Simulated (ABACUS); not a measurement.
Run report: GaAs, band-structure run (part 2 of 2)

GaAs (P6₃mc, 4 atoms in the cell); Kohn-Sham DFT of a periodic cell, PBE, PseudoDojo NC SR 0.4.1 PBE standard, no spin polarisation (ABACUS 3.10.1); cutoff 1360.57 eV, fermi-dirac of 0.05 eV. The structure derives from a Materials Project entry. It belongs to a series of runs on one base structure; here: bands on the converged density. The settings are looser than a standard set-up, so the numbers are not reference values.

Geometry of the input (Å; fractional positions):
```
3.9936  0.0000  0.0000
-1.9968  3.4586  0.0000
0.0000  0.0000  6.5861
As 0.6667  0.3333  0.8740
As 0.3333  0.6667  0.3740
Ga 0.6667  0.3333  0.5000
Ga 0.3333  0.6667  1.0000
```

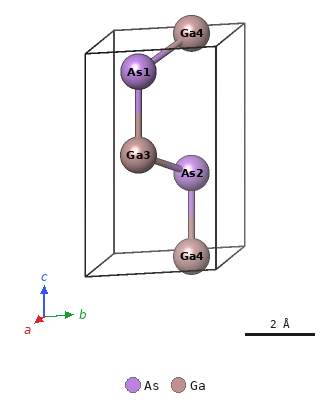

Fig. 1: The structure (ball-and-stick view of the cell of the calculation, seen slightly off an axis; atoms are numbered from 1 in the order of the input).

Log, continued:
```
 LCAO ALGORITHM --------------- ION=   1  ELEC=   1--------------------------------
[... levels at 93 k points of this process ...]

 Density error is 0.00000000000
----------------------------------------------------------
     Energy           Rydberg                 eV
----------------------------------------------------------
 E_KohnSham     -729.9879899057      -9931.9961342840
 E_KS(sigma->0) -729.9879884044      -9931.9961138573
 E_Harris       -729.9879899057      -9931.9961342840
 E_band         -44.9687855759       -611.8317159723
 E_one_elec     -384.9425944896      -5237.4126879614
 E_Hartree      229.0704544933       3116.6634245591
 E_xc           -178.8293554060      -2433.0982031881
 E_Ewald        -395.2864915008      -5378.1486268400
 E_entropy(-TS) -0.0000030027        -0.0000408536
 E_descf        0.0000000000         0.0000000000
 E_exx          0.0000000000         0.0000000000
 E_Fermi        0.6701714089         9.1181497984
----------------------------------------------------------

 charge density convergence is achieved
 final etot is -9931.9961343 eV
 EFERMI = 9.1181497984 eV

 STATE ENERGY(eV) AND OCCUPATIONS    NSPIN == 1
 1/93 kpoint (Cartesian) = 0.0000 0.0000 0.0000 (2574 pws)
       1       -26.7940      0.0215054
       2       -26.7934      0.0215054
       3       -26.7903      0.0215054
       4       -26.7903      0.0215054
       5       -26.7895      0.0215054
       6       -26.7895      0.0215054
       7       -26.7729      0.0215054
       8       -26.7729      0.0215054
       9       -26.7724      0.0215054
      10       -26.7724      0.0215054
      11       -6.63668      0.0215054
      12       -6.57165      0.0215054
      13       -6.57147      0.0215054
      14       -6.57147      0.0215054
      15       -6.55626      0.0215054
      16       -6.55626      0.0215054
      17       -6.49282      0.0215054
      18       -6.49282      0.0215054
      19       -6.48306      0.0215054
      20       -6.48306      0.0215054
      21       -4.13531      0.0215054
      22       -2.44000      0.0215054
      23        2.01890      0.0215054
      24        7.43838      0.0215054
      25        7.43838      0.0215054
      26        8.55175      0.0215051
      27        8.70889      0.0214994
      28        8.70889      0.0214994
      29        9.45985    2.31257e-05
      30        10.3226    7.42146e-13
      31        12.7261    9.86935e-34
      32        12.7261    9.86934e-34
      33        13.1433    2.34694e-37
      34        15.2309    1.72841e-55
      35        15.2309    1.72841e-55
      36        20.2913        0.00000

 2/93 kpoint (Cartesian) = 0.050000 0.028868 0.0000 (2580 pws)
       1       -26.7940      0.0215054
       2       -26.7934      0.0215054
       3       -26.7903      0.0215054
       4       -26.7902      0.0215054
       5       -26.7895      0.0215054
       6       -26.7895      0.0215054
       7       -26.7729      0.0215054
       8       -26.7729      0.0215054
       9       -26.7724      0.0215054
      10       -26.7724      0.0215054
      11       -6.63767      0.0215054
      12       -6.57345      0.0215054
      13       -6.57095      0.0215054
      14       -6.57084      0.0215054
      15       -6.55550      0.0215054
      16       -6.55527      0.0215054
      17       -6.49310      0.0215054
      18       -6.49286      0.0215054
      19       -6.48341      0.0215054
      20       -6.48293      0.0215054
      21       -4.10919      0.0215054
      22       -2.41977      0.0215054
      23        2.03135      0.0215054
      24        7.16282      0.0215054
      25        7.38304      0.0215054
      26        8.18998      0.0215054
      27        8.52147      0.0215052
      28        8.66941      0.0215027
      29        9.90576    3.10074e-09
      30        10.6022    2.76856e-15
      31        12.7267    9.74231e-34
      32        12.7962    2.42945e-34
      33        13.2339    3.83627e-38
      34        15.2638    8.95674e-56
      35        15.3524    1.52272e-56
      36        20.2354        0.00000

 3/93 kpoint (Cartesian) = 0.10000 0.057735 0.0000 (2582 pws)
       1       -26.7939      0.0215054
       2       -26.7934      0.0215054
       3       -26.7902      0.0215054
       4       -26.7902      0.0215054
       5       -26.7895      0.0215054
       6       -26.7894      0.0215054
       7       -26.7729      0.0215054
       8       -26.7728      0.0215054
       9       -26.7724      0.0215054
      10       -26.7723      0.0215054
      11       -6.64048      0.0215054
      12       -6.57888      0.0215054
      13       -6.56915      0.0215054
      14       -6.56901      0.0215054
      15       -6.55330      0.0215054
      16       -6.55253      0.0215054
      17       -6.49389      0.0215054
      18       -6.49293      0.0215054
      19       -6.48443      0.0215054
      20       -6.48255      0.0215054
      21       -4.03149      0.0215054
      22       -2.36021      0.0215054
      23        2.06579      0.0215054
      24        6.56294      0.0215054
      25        7.23352      0.0215054
      26        7.41174      0.0215054
      27        8.40882      0.0215054
      28        8.55687      0.0215051
      29        10.4756    3.47953e-14
      30        11.1518    4.66425e-20
      31        12.8225    1.43549e-34
      32        12.9938    4.67064e-36
      33        13.4568    4.43920e-40
      34        15.4048    5.34061e-57
      35        15.6953    1.59910e-59
      36        20.0754        0.00000

 4/93 kpoint (Cartesian) = 0.15000 0.086603 0.0000 (2574 pws)
       1       -26.7938      0.0215054
       2       -26.7933      0.0215054
       3       -26.7902      0.0215054
       4       -26.7901      0.0215054
       5       -26.7895      0.0215054
       6       -26.7893      0.0215054
       7       -26.7729      0.0215054
       8       -26.7728      0.0215054
       9       -26.7724      0.0215054
      10       -26.7722      0.0215054
      11       -6.64462      0.0215054
      12       -6.58713      0.0215054
      13       -6.56643      0.0215054
      14       -6.56624      0.0215054
      15       -6.54992      0.0215054
      16       -6.54849      0.0215054
      17       -6.49515      0.0215054
      18       -6.49290      0.0215054
      19       -6.48598      0.0215054
      20       -6.48198      0.0215054
      21       -3.90431      0.0215054
      22       -2.26494      0.0215054
      23        2.11264      0.0215054
      24        5.90034      0.0215054
      25        6.61904      0.0215054
      26        7.02649      0.0215054
      27        8.22314      0.0215054
      28        8.38959      0.0215054
      29        10.9157    5.24161e-18
      30        11.5465    1.73917e-23
      31        13.2189    5.17448e-38
      32        13.2832    1.43044e-38
      33        13.6918    4.04098e-42
      34        15.7578    4.58343e-60
      35        16.2069    5.76113e-64
      36        19.8328        0.00000

 5/93 kpoint (Cartesian) = 0.20000 0.11547 0.0000 (2579 pws)
       1       -26.7936      0.0215054
       2       -26.7932      0.0215054
       3       -26.7902      0.0215054
       4       -26.7899      0.0215054
       5       -26.7895      0.0215054
       6       -26.7891      0.0215054
       7       -26.7730      0.0215054
       8       -26.7727      0.0215054
       9       -26.7725      0.0215054
      10       -26.7721      0.0215054
      11       -6.64953      0.0215054
      12       -6.59723      0.0215054
      13       -6.56314      0.0215054
      14       -6.56293      0.0215054
      15       -6.54571      0.0215054
      16       -6.54368      0.0215054
      17       -6.49675      0.0215054
      18       -6.49260      0.0215054
      19       -6.48788      0.0215054
      20       -6.48127      0.0215054
      21       -3.73128      0.0215054
      22       -2.14085      0.0215054
      23        2.15308      0.0215054
      24        5.29323      0.0215054
      25        5.85407      0.0215054
      26        6.79834      0.0215054
      27        7.96871      0.0215054
      28        8.19387      0.0215054
      29        11.2153    1.30811e-20
      30        11.7200    5.41318e-25
      31        13.6160    1.83994e-41
      32        13.7958    5.04301e-43
      33        13.9385    2.90816e-44
      34        16.3651    2.43506e-65
      35        16.8228    2.57566e-69
      36        19.5399        0.00000

 6/93 kpoint (Cartesian) = 0.25000 0.14434 0.0000 (2582 pws)
       1       -26.7935      0.0215054
       2       -26.7931      0.0215054
       3       -26.7901      0.0215054
       4       -26.7898      0.0215054
       5       -26.7895      0.0215054
       6       -26.7890      0.0215054
       7       -26.7730      0.0215054
       8       -26.7726      0.0215054
       9       -26.7725      0.0215054
      10       -26.7720      0.0215054
      11       -6.65462      0.0215054
      12       -6.60813      0.0215054
      13       -6.55966      0.0215054
      14       -6.55950      0.0215054
      15       -6.54115      0.0215054
      16       -6.53861      0.0215054
      17       -6.49858      0.0215054
      18       -6.49194      0.0215054
      19       -6.48988      0.0215054
      20       -6.48046      0.0215054
      21       -3.51804      0.0215054
      22       -1.99943      0.0215054
      23        2.15804      0.0215054
      24        4.80125      0.0215054
      25        5.14604      0.0215054
      26        6.57616      0.0215054
      27        7.65920      0.0215054
      28        7.99506      0.0215054
      29        11.3991    3.31235e-22
      30        11.8474    4.23008e-26
      31        13.8975    6.60089e-44
      32        13.9451    2.54625e-44
      33        14.6370    2.49048e-50
      34        17.1189    6.90198e-72
      35        17.4787    5.16829e-75
      36        19.2382        0.00000

[... levels at 87 further k points ...]

 --------------------------------------------
 !FINAL_ETOT_IS -9931.996134284040 eV
 --------------------------------------------

 Output bands in file: OUT.GaAs/BANDS_1.dat
```

Standard output:
```
ABACUS v3.10.1

               Atomic-orbital Based Ab-initio Computation at UStc

%%%%%%%%%%%%%%%%%%%%%%%%%%%%%%%%%%%%%%%%%%%%%%%%%%%%%%%%%%%%%%%%%%%%%%%%%%%%%%%%%%%%%%%%%%%%%%%%%%%%%%%%%
 Warning: the number of valence electrons in pseudopotential > 5 for As: [Ar] 3d10 4s2 4p3
 Warning: the number of valence electrons in pseudopotential > 3 for Ga: [Ar] 3d10 4s2 4p1
 Pseudopotentials with additional electrons can yield (more) accurate outcomes, but may be less efficient.
 If you're confident that your chosen pseudopotential is appropriate, you can safely ignore this warning.
%%%%%%%%%%%%%%%%%%%%%%%%%%%%%%%%%%%%%%%%%%%%%%%%%%%%%%%%%%%%%%%%%%%%%%%%%%%%%%%%%%%%%%%%%%%%%%%%%%%%%%%%%

 UNIFORM GRID DIM        : 50 * 50 * 80
 UNIFORM GRID DIM(BIG)   : 10 * 10 * 20
 ---------------------------------------------------------
 ---------------------------------------------------------
 SPIN    KPOINTS         PROCESSORS  THREADS     NBASE
 1       93              4           4           36
 ---------------------------------------------------------
 Use Systematically Improvable Atomic bases
 ---------------------------------------------------------
 ELEMENT ORBITALS        NBASE       NATOM       XC
 As      1s1p1d-7au      9           2
 Ga      1s1p1d-8au      9           2
 ---------------------------------------------------------
 Initial plane wave basis and FFT box
 ---------------------------------------------------------
 -------------------------------------------
 NONSELF-CONSISTENT :
 -------------------------------------------
 START CHARGE      : file
 ITER       ETOT/eV          EDIFF/eV         DRHO
 GE1     -9.93199613e+03   0.00000000e+00   0.0000e+00
```
